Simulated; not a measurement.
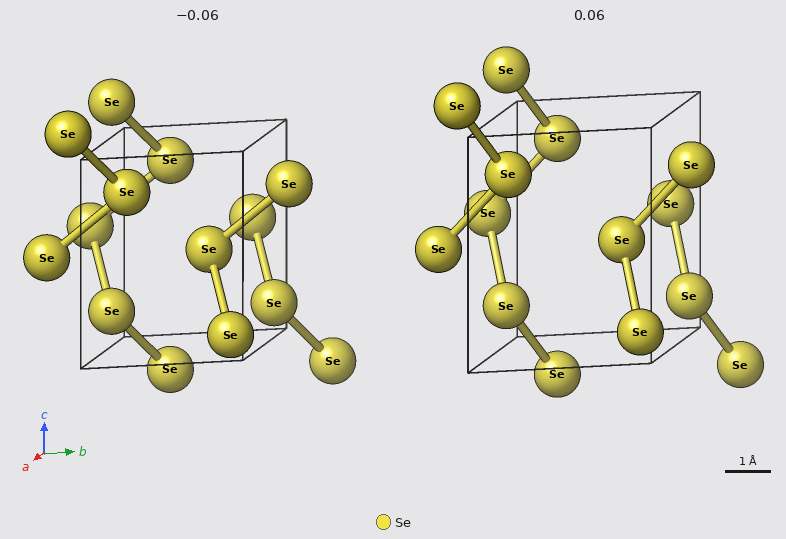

A crystal of Se (set up in P3_221), under equal strain along all axes (cell held, atoms relaxed), with energies (extrapolated to zero smearing) counted from the relaxed crystal, which is the row at zero. The picture shows the first and the last member. The picture is a ball-and-stick view of the cell of the calculation, seen slightly off an axis.

Computed with an electronic-structure code: DFT PBEsol, scalar-relativistic, plane waves, PAW. Settings: plane-wave cutoff 420 eV; k-point mesh 12 × 12 × 8; occupations gaussian; smearing width 0.02 eV; no spin polarisation; atoms relaxed in a fixed cell; force threshold 0.008 eV/Å.

```json
{"strain": "−0.06", "energy (meV/atom)": "115.56", "a (Å)": "3.796", "c (Å)": "4.814"}
{"strain": "−0.04", "energy (meV/atom)": "46.05", "a (Å)": "3.877", "c (Å)": "4.917"}
{"strain": "−0.02", "energy (meV/atom)": "10.28", "a (Å)": "3.958", "c (Å)": "5.019"}
{"strain": "0.0", "energy (meV/atom)": "0.00", "a (Å)": "4.038", "c (Å)": "5.121"}
{"strain": "0.02", "energy (meV/atom)": "?", "a (Å)": "?", "c (Å)": "?"}
{"strain": "0.04", "energy (meV/atom)": "30.56", "a (Å)": "4.200", "c (Å)": "5.326"}
{"strain": "0.06", "energy (meV/atom)": "63.06", "a (Å)": "4.281", "c (Å)": "5.429"}
```

### Estimate the missing row from the others, and compare with the calculation.

A parabola through three neighbouring rows (0.0, 0.04, 0.06) gives, with Lagrange weights, (0.3333)(0.00) + (1.0000)(30.56) + (−0.3333)(63.06) = 9.54 meV/atom. The calculation gives 8.38 meV/atom (a = 4.119 Å, c = 5.224 Å). The estimate is 1.16 meV/atom too high. From the first member to the last: Se–Se 2.860 → 3.488 Å, Se–Se 2.466 → 2.436 Å.

The whole series:

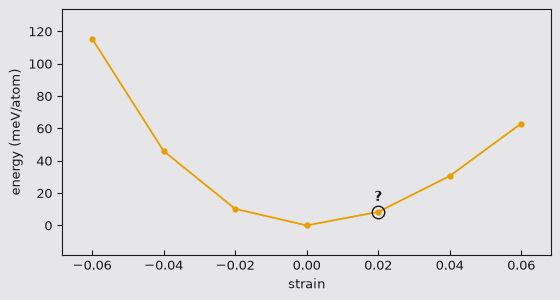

Whether another phase lies lower wasn't checked.

Wall-clock times with 3 atoms in the input, where recorded: PBEsol single point, 5.9 s; PBEsol relaxation (6 runs), 19 to 30 s each. They ran on one thread of AMD EPYC 9R45 (Zen 5). Launch command: `dft run input.yaml --threads 1 --pin off --max-ram 2560MiB --backend cpu --events-out ev --progress --plain --runs-dir out`. This isn't a like-for-like benchmark. The hosts were shared, and the program was a development build.
